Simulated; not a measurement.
Band-structure calculation, with input and output: Te$_{3}$As$_{2}$ (part 1 of 2)

System: Te$_{3}$As$_{2}$ (10 atoms in the cell).
Method: DFT PBE, spin-orbit coupling, plane waves, PAW.

The structure derives from an entry of the Crystallography Open Database. Figures and captions count atoms from 1; the log counts them from 0 in places.

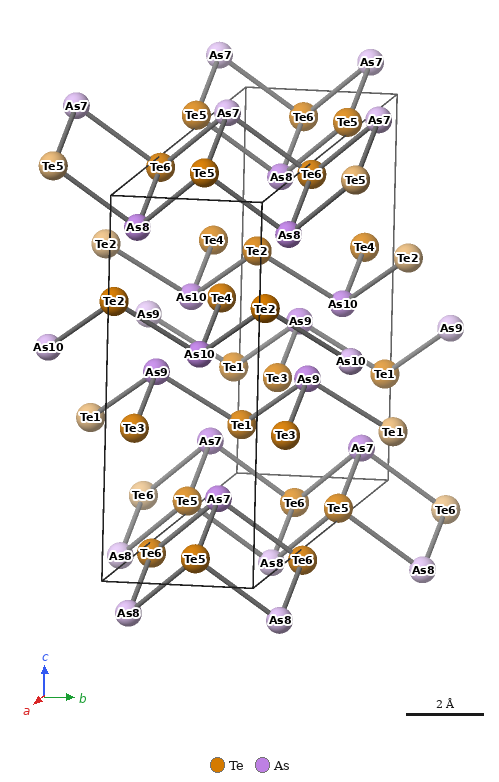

The input geometry (ball-and-stick view of the cell 2 times as large as that of the calculation, set on its symmetry axes, seen slightly off an axis; neighbours outside the cell are drawn fainter; atoms are numbered from 1 in the order of the input).

### Input file
```yaml
crystal:
  lattice:
    - [7.5024834096, -2.034924318, -0.0337763679]
    - [7.5024834096, 2.034924318, -0.0337763679]
    - [-0.9673103671, 0.0, 10.1018445126]
  atoms:
    - { symbol: Te, position: [0.0423932969, 0.0423932969, 0.2867974112] }
    - { symbol: Te, position: [0.9576067031, 0.9576067031, 0.7132025888] }
    - { symbol: Te, position: [0.7820308423, 0.7820308423, 0.3354293234] }
    - { symbol: Te, position: [0.2179691577, 0.2179691577, 0.6645706766] }
    - { symbol: Te, position: [0.3696364763, 0.3696364763, 0.0308660199] }
    - { symbol: Te, position: [0.6303635237, 0.6303635237, 0.9691339801] }
    - { symbol: As, position: [0.2057190876, 0.2057190876, 0.1406891544] }
    - { symbol: As, position: [0.7942809124, 0.7942809124, 0.8593108456] }
    - { symbol: As, position: [0.6254532052, 0.6254532052, 0.4379307671] }
    - { symbol: As, position: [0.3745467948, 0.3745467948, 0.5620692329] }
basis:
  ecutwfc: 420
kpoints:
  mp_grid: { grid: [10, 10, 4] }
  band_path:
    path:
      - [[0.0, 0.0, 0.0], [-0.26857655, 0.26857655, 0.0]]
      - [[-0.73142345, -0.26857655, 0.0], [-0.5, -0.5, 0.0], [0.0, 0.0, 0.0], [-0.5, -0.5, 0.5], [-0.73416474, -0.26583526, 0.5]]
      - [[-0.26583526, 0.26583526, 0.5], [0.0, 0.0, 0.5], [0.0, 0.0, 0.0]]
      - [[-0.5, 0.0, 0.5], [0.0, 0.0, 0.0], [-0.5, 0.0, 0.0]]
    npoints: 10
hamiltonian:
  xc: pbe
scf:
  occupations: { method: gaussian, width: 0.02 }
output:
  forces: true
  stress: true
  eigenvalues: true
  populations: true
  dos: { projected: true, de: 0.02 }
  bader: false
  write_density: true
  write_potential: true
  elf: true
  volumetric_format: npy
magnetization:
  noncollinear: true
  spin_orbit: true
```

Run on 8 threads of Intel Xeon (Sapphire Rapids), 64 GiB of memory available, shared host.

Command:
```bash
dft run input.yaml --threads 8 --pin off --max-ram 22528MiB --backend cpu --events-out ev --progress --plain --runs-dir out
```

### Log
```
Engine: dft, x86_64-unknown-linux-gnu
Pseudopotentials: kind: paw_fr
Pseudopotential: Te, paw_fr, valence charge 16, recommended cutoff 420 eV (normal), Te.paw#standard-fr
Pseudopotential: As, paw_fr, valence charge 15, recommended cutoff 420 eV (normal), As.paw#standard-fr
Functional definition: PBE
  parameter kappa = 0.804
  parameter beta = 0.06672455060314922
  exchange = pbe_x(kappa = kappa, mu = beta*pi^2/3)
  correlation = pbe_c(beta = beta)
non-collinear run that drives no moment, with spin-orbit: no starting moment large enough to seed its density (crystal.atoms[].spin), no starting occupations that ask for one, no magnetisation constraint and no magnetic field, so the semilocal B_xc is pinned to zero
Crystal: 10 atoms, lattice volume = 308.316 Å³
Basis set: ecut = 420 eV, 5999 PW (Γ), exchange–correlation on 108×108×144 points (8 copies of the dense FFT grid, shifted against one another)
Bands: 188, of which v1, the nominal top of the filled ones, is band 156 counted from 1 (155 counted from 0)
Symmetry: 4 space group operations + 4 with time reversal
Magnetic group: BNS 12.59 (UNI 66), of the structure as read, at distance tolerance 6.8e-5 Å
k-points: 117 of 400
Projection manifold: j_resolved (fully-relativistic pseudo-atomic orbitals)
Non-local potential: Te, projectors of the file, l = 0: 2, l = 1: 4, l = 2: 4, l = 3: 4
Non-local potential: As, projectors of the file, l = 0: 2, l = 1: 4, l = 2: 6, l = 3: 2
PAW form: soft (Blöchl's): semilocal exchange-correlation on the pseudo side does not see the compensation charge
PAW one-centre angular grid: Te, 590 points (default); XC on 64 Gauss nodes
PAW one-centre angular grid: As, 590 points (default); XC on 64 Gauss nodes
Initial density: superposition of atomic densities (chi_scale 0.1, normalization cell, long waves kept (reshape's long-wave potential 0.04 eV rms))
Initial wavefunctions: pseudopotential atomic-orbital guess
Functional: x = pbe(κ = 0.804, μ = 0.2195149727645171), c = pbe(β = 0.06672455060314922)
SCF iter   1: F=—  HF=-61321.465726 eV  |F-HF|=—  |Δ(HF+E_count)|=         —  Δρ=1.72e-2  dr2=1.24e0  dr2_m=0.00e0 (ungated)  ethr=3.10e-3  |M|=0.00e0 ∫|m|=0.00e0 μB  |m|>n=0.0e0 m-floor=0.0e0 τ_xc=0.0e0  β_m=0.30  ⟨swp⟩=6.6  Hψ=48669  notcnv=0  defer=1320
preconditioner: auto → Resta (q_TF=auto, 2.435 Å⁻¹)  ε∞=4.4  [insulator: Δε(μ)=0.422 eV  Ē_g=8.634 eV  σ=0.020 eV  W_gap=1.00  n_scr=76 (ndim 8)  ℏωp=15.8 eV  f_vac=0.029  D(μ)=0.00/eV (n_scr^D=0)  ε∞_Penn≈4.4]
spin=Noncollinear: Resta preconditioning applied to the charge; magnetization (m_x, m_y, m_z) channels mix plain (no charge-response kernel on spin).
SCF iter   2: F=—  HF=-61321.328704 eV  |F-HF|=—  |Δ(HF+E_count)|=   1.37e-1  Δρ=1.22e-2  dr2=4.24e-1  dr2_m=0.00e0 (ungated)  ethr=7.93e-4  |M|=0.00e0 ∫|m|=0.00e0 μB  |m|>n=0.0e0 m-floor=0.0e0 τ_xc=0.0e0  β_m=0.51  ⟨swp⟩=2.0  Hψ=13114  notcnv=0  defer=3022
SCF iter   3: F=—  HF=-61321.281470 eV  |F-HF|=—  |Δ(HF+E_count)|=   4.72e-2  Δρ=4.60e-3  dr2=6.27e-2  dr2_m=0.00e0 (ungated)  ethr=2.72e-4  |M|=0.00e0 ∫|m|=0.00e0 μB  |m|>n=0.0e0 m-floor=0.0e0 τ_xc=0.0e0  β_m=0.63  ⟨swp⟩=2.0  Hψ=11953  notcnv=0  defer=3022
SCF iter   4: F=—  HF=-61321.278894 eV  |F-HF|=—  |Δ(HF+E_count)|=   2.58e-3  Δρ=8.22e-4  dr2=3.98e-3  dr2_m=0.00e0 (ungated)  ethr=4.02e-5  |M|=0.00e0 ∫|m|=0.00e0 μB  |m|>n=0.0e0 m-floor=0.0e0 τ_xc=0.0e0  β_m=0.66  ⟨swp⟩=3.0  Hψ=12256  notcnv=0  defer=3022
SCF iter   5: F=—  HF=-61321.279572 eV  |F-HF|=—  |Δ(HF+E_count)|=   6.79e-4  Δρ=3.32e-4  dr2=5.45e-4  dr2_m=0.00e0 (ungated)  ethr=2.55e-6  |M|=0.00e0 ∫|m|=0.00e0 μB  |m|>n=0.0e0 m-floor=0.0e0 τ_xc=0.0e0  β_m=0.75  ⟨swp⟩=2.0  Hψ=12431  notcnv=0  defer=3022
SCF iter   6: F=—  HF=-61321.279864 eV  |F-HF|=—  |Δ(HF+E_count)|=   2.92e-4  Δρ=1.42e-4  dr2=1.06e-4  dr2_m=0.00e0 (ungated)  ethr=3.49e-7  |M|=0.00e0 ∫|m|=0.00e0 μB  |m|>n=0.0e0 m-floor=0.0e0 τ_xc=0.0e0  β_m=0.81  ⟨swp⟩=2.0  Hψ=16741  notcnv=0  defer=3022
SCF iter   7: F=—  HF=-61321.279953 eV  |F-HF|=—  |Δ(HF+E_count)|=   8.94e-5  Δρ=4.03e-5  dr2=8.50e-6  dr2_m=0.00e0 (ungated)  ethr=6.78e-8  |M|=0.00e0 ∫|m|=0.00e0 μB  |m|>n=0.0e0 m-floor=0.0e0 τ_xc=0.0e0  β_m=0.82  ⟨swp⟩=2.0  Hψ=16975  notcnv=0  defer=3022
SCF iter   8: F=—  HF=-61321.279984 eV  |F-HF|=—  |Δ(HF+E_count)|=   3.02e-5  Δρ=1.37e-5  dr2=7.27e-7  dr2_m=0.00e0 (ungated)  ethr=5.45e-9  |M|=0.00e0 ∫|m|=0.00e0 μB  |m|>n=0.0e0 m-floor=0.0e0 τ_xc=0.0e0  β_m=0.89  ⟨swp⟩=2.0  Hψ=18565  notcnv=0  defer=3022
SCF iter   9: F=—  HF=-61321.279985 eV  |F-HF|=—  |Δ(HF+E_count)|=   1.45e-6  Δρ=4.75e-6  dr2=1.43e-7  dr2_m=0.00e0 (ungated)  ethr=6.41e-11  |M|=0.00e0 ∫|m|=0.00e0 μB  |m|>n=0.0e0 m-floor=0.0e0 τ_xc=0.0e0  β_m=0.81  ⟨swp⟩=17.6  Hψ=97267  notcnv=0
SCF iter  10: F=-61321.279985 eV  HF=-61321.279985 eV  |F-HF|=2.77e-8  |Δ(HF+E_count)|=   6.90e-8  Δρ=2.28e-6  dr2=3.31e-8  dr2_m=0.00e0 (ungated)  ethr=6.41e-11  |M|=0.00e0 ∫|m|=0.00e0 μB  |m|>n=0.0e0 m-floor=0.0e0 τ_xc=0.0e0  ⟨swp⟩=8.1  Hψ=65393  notcnv=0
SCF 1 converged in 10 iterations: F = -61321.279985 eV  dr2 = 3.31e-8
  greatest PAW one-centre occupation: 0.999 electrons in one spin orbital (limit 2), on the As atom at site 7 (counted from 0), in its partial waves of l = 2
```

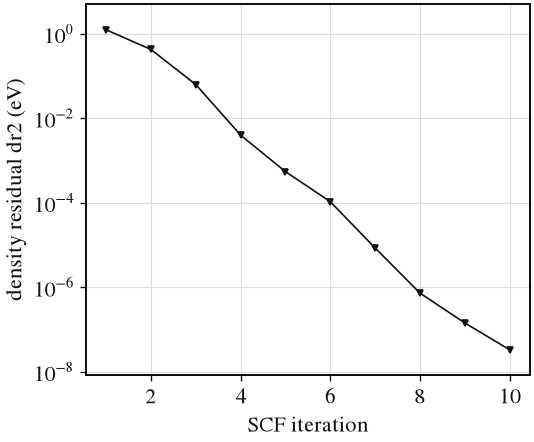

Convergence of the self-consistent field: density residual dr2 against the SCF iteration. The residual falls at every step.

```
NSCF: frozen V_eff on 94 k-points
SCF converged after 10 iterations
Magnetization: |M| = 0.0000 μB,  M = (+0.0000, +0.0000, +0.0000) μB
Absolute magnetization: 0.0000 μB (∫|m|)
  site 0: m = (+0.0000, +0.0000, +0.0000) μB, |m| = 0.0000 μB  (R = 1.14 Å)
  site 1: m = (+0.0000, +0.0000, +0.0000) μB, |m| = 0.0000 μB  (R = 1.14 Å)
  site 2: m = (+0.0000, +0.0000, +0.0000) μB, |m| = 0.0000 μB  (R = 1.10 Å)
  site 3: m = (+0.0000, +0.0000, +0.0000) μB, |m| = 0.0000 μB  (R = 1.10 Å)
  site 4: m = (+0.0000, +0.0000, +0.0000) μB, |m| = 0.0000 μB  (R = 1.15 Å)
  site 5: m = (+0.0000, +0.0000, +0.0000) μB, |m| = 0.0000 μB  (R = 1.15 Å)
  site 6: m = (+0.0000, +0.0000, +0.0000) μB, |m| = 0.0000 μB  (R = 1.15 Å)
  site 7: m = (+0.0000, +0.0000, +0.0000) μB, |m| = 0.0000 μB  (R = 1.15 Å)
  site 8: m = (+0.0000, +0.0000, +0.0000) μB, |m| = 0.0000 μB  (R = 1.10 Å)
  site 9: m = (+0.0000, +0.0000, +0.0000) μB, |m| = 0.0000 μB  (R = 1.10 Å)
Free energy (F): -61321.279985 eV
Harris-Foulkes:  -61321.279985 eV  (|F-HF|=2.77e-8)
Internal energy: -61321.279985 eV  (E = F + TS)
E sigma→0 (E₀):  -61321.279985 eV
Fermi energy:    8.322995 eV
--- Per-component energies (eV) ---
  E_band       = -2677.106292
  E_kinetic    = 1486.833690
  E_local      = -16321.127415  (includes V_loc(G=0)·N_el)
  E_nonlocal   = -4541.473391
  E_hartree    = 9491.001433
  E_xc         = -1060.356701
  E_vxc        = -937.634771  (∫ρ·V_xc dr)
  E_paw        = -35329.111410  (= ΣΔE_a)
  E_vpaw       = -1345.706237  (= ΣTr[D̂ρ^β])
  E_aug_tail   = -0.001079  (compensation charges beyond the density's cutoff)
  E_ewald      = -15047.045113
  E_smearing   = -0.000000  (= −TS)
  E_closure    = 0.000000  (closes the sum)
  Σ components = -61321.279985   (vs F -61321.279985, Δ=0.00e0)
--- Forces (eV/Å), atoms counted from 1 ---
  atom   1  Te    -0.01571521     0.00000000    -0.01059260
  atom   2  Te     0.01571521     0.00000000     0.01059260
  atom   3  Te     0.02912650     0.00000000    -0.00514609
  atom   4  Te    -0.02912650     0.00000000     0.00514609
  atom   5  Te     0.02645373     0.00000000     0.00670625
  atom   6  Te    -0.02645373     0.00000000    -0.00670625
  atom   7  As    -0.00367258     0.00000000     0.00365921
  atom   8  As     0.00367258     0.00000000    -0.00365921
  atom   9  As    -0.02651843     0.00000000     0.02326582
  atom  10  As     0.02651843     0.00000000    -0.02326582
  max |Σ_I F_I| component: 0.00e0 eV/Å
--- Stress (GPa, compression-positive) ---
        0.187565       0.000000       0.012090
        0.000000       0.137645       0.000000
        0.012090       0.000000       0.118383
  P = ⅓ Tr σ = 0.1479 GPa (1.479 kbar)
--- Band table (eV; the first three rows and the last of 117) ---
  k-point 0: bands = ["-29.4701", "-29.4701", "-29.4701", "-29.4701", "-29.4006", "-29.4006", "-29.4002", "-29.4002", "-29.3790", "-29.3790", "-29.3789", "-29.3789", "-29.3303", "-29.3303", "-29.3296", "-29.3296", "-29.3187", "-29.3187", "-29.3180", "-29.3180", "-29.3131", "-29.3131", "-29.3128", "-29.3128", "-28.4070", "-28.4070", "-28.4067", "-28.4067", "-28.3742", "-28.3742", "-28.3735", "-28.3735", "-28.3674", "-28.3674", "-28.3667", "-28.3667", "-28.3627", "-28.3627", "-28.3612", "-28.3612",
      "-28.0209", "-28.0209", "-28.0209", "-28.0209", "-27.9483", "-27.9483", "-27.9482", "-27.9482", "-27.9437", "-27.9437", "-27.9435", "-27.9435", "-27.9045", "-27.9045", "-27.9044", "-27.9044", "-27.8991", "-27.8991", "-27.8985", "-27.8985", "-27.8677", "-27.8677", "-27.8669", "-27.8669", "-27.8588", "-27.8588", "-27.8587", "-27.8587", "-27.8524", "-27.8524", "-27.8512", "-27.8512", "-27.8297", "-27.8297", "-27.8294", "-27.8294", "-27.6808", "-27.6808", "-27.6808", "-27.6808",
      "-27.6476", "-27.6476", "-27.6472", "-27.6472", "-27.6439", "-27.6439", "-27.6434", "-27.6434", "-27.6379", "-27.6379", "-27.6361", "-27.6361", "-27.6312", "-27.6312", "-27.6309", "-27.6309", "-27.6288", "-27.6288", "-27.6285", "-27.6285", "-5.4747", "-5.4747", "-4.6246", "-4.6246", "-4.4565", "-4.4565", "-3.3666", "-3.3666", "-2.8617", "-2.8617", "-2.8083", "-2.8083", "-1.4868", "-1.4868", "-0.7960", "-0.7960", "-0.7728", "-0.7728", "0.1375", "0.1375",
      "2.8405", "2.8405", "4.4550", "4.4550", "4.4786", "4.4786", "4.7586", "4.7586", "4.9100", "4.9100", "5.2757", "5.2757", "5.6117", "5.6117", "5.6508", "5.6508", "5.9481", "5.9481", "6.0291", "6.0291", "6.3791", "6.3791", "6.8767", "6.8767", "7.0399", "7.0399", "7.2135", "7.2135", "7.6026", "7.6026", "7.6446", "7.6446", "7.7810", "7.7810", "7.8176", "7.8176", "9.0706", "9.0706", "9.2967", "9.2967",
      "9.6500", "9.6500", "9.8432", "9.8432", "9.9554", "9.9554", "10.0233", "10.0233", "10.1479", "10.1479", "10.3982", "10.3982", "10.5214", "10.5214", "10.6491", "10.6491", "11.0198", "11.0198", "11.6255", "11.6255", "11.9124", "11.9124", "13.6983", "13.6983", "14.0630", "14.0630", "14.2473", "14.2473"]
```

Timing: the PBE single point with spin-orbit coupling behind this (10 atoms in its input) took 7 min of wall time on 8 threads of Intel Xeon Platinum 8488C (Sapphire Rapids). The machine was shared with other jobs. The program was a development build.
